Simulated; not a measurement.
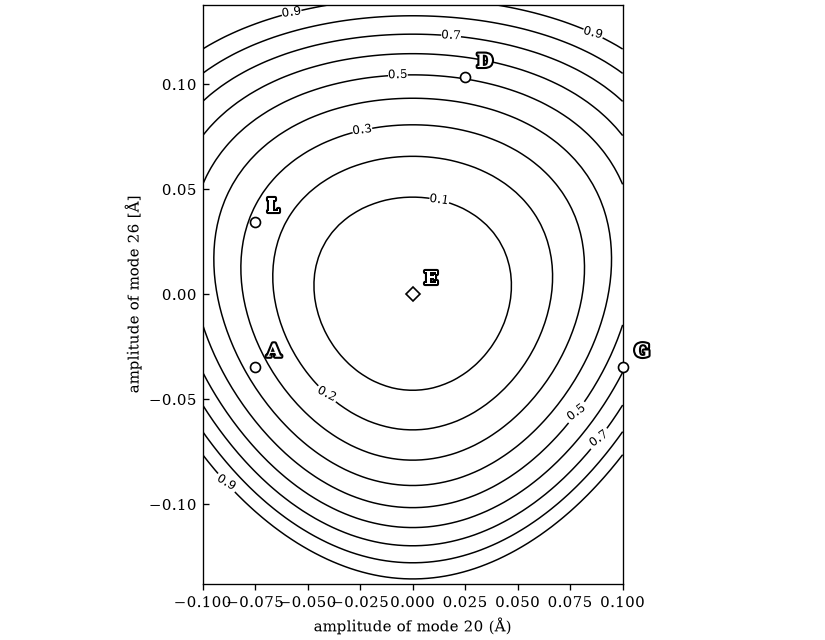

SnO2 (R-3m, No. 166; 12 atoms in the cell). 
- The energy is mapped over two normal modes frozen in (zone-centre modes of the 12-atom cell of this scan).
- The first coordinate is: amplitude of mode 20 (390 cm⁻¹), largest displacement; the second: amplitude of mode 26 (448 cm⁻¹), largest displacement.
- Nothing is relaxed (the cell and all other modes fixed).
- Grid: 9 × 9 points.
- Points are written as (first, second).
- Energies are in eV per cell, from the lowest grid point.
- All numbers below come from an electronic-structure code, DFT PBE+D3(BJ), scalar-relativistic, plane waves, PAW. Settings: cutoff 520 eV, k-mesh 6×6×6, gaussian smearing 0.05 eV, no spin polarisation.

Drawn: contour lines labelled in eV (none above 0.9), lettered points. Between grid points the surface is interpolated.

### What kind of point is each of A, D, E, L: minimum, saddle, maximum or slope?

A: on a slope; D: on a slope; E: minimum; L: on a slope. (In these two coordinates alone; a stationary point may lie a little off the grid point.)

### Rank the lettered points by energy, lowest first.

E (0.00 eV), L (0.28 eV), A (0.35 eV), D (0.51 eV), G (0.59 eV).

PAW datasets: the set soft_1.

Run time: a run of the calculation behind this (12 atoms in its input) took 15 min on 4 threads of Intel Xeon 6975P-C (Granite Rapids). Launch command: `dft run input.yaml --threads 4 --pin off --max-ram 8192MiB --backend cpu --events-out ev --progress --plain --runs-dir out`. The host was shared, so the time is rough. The program was a development build.
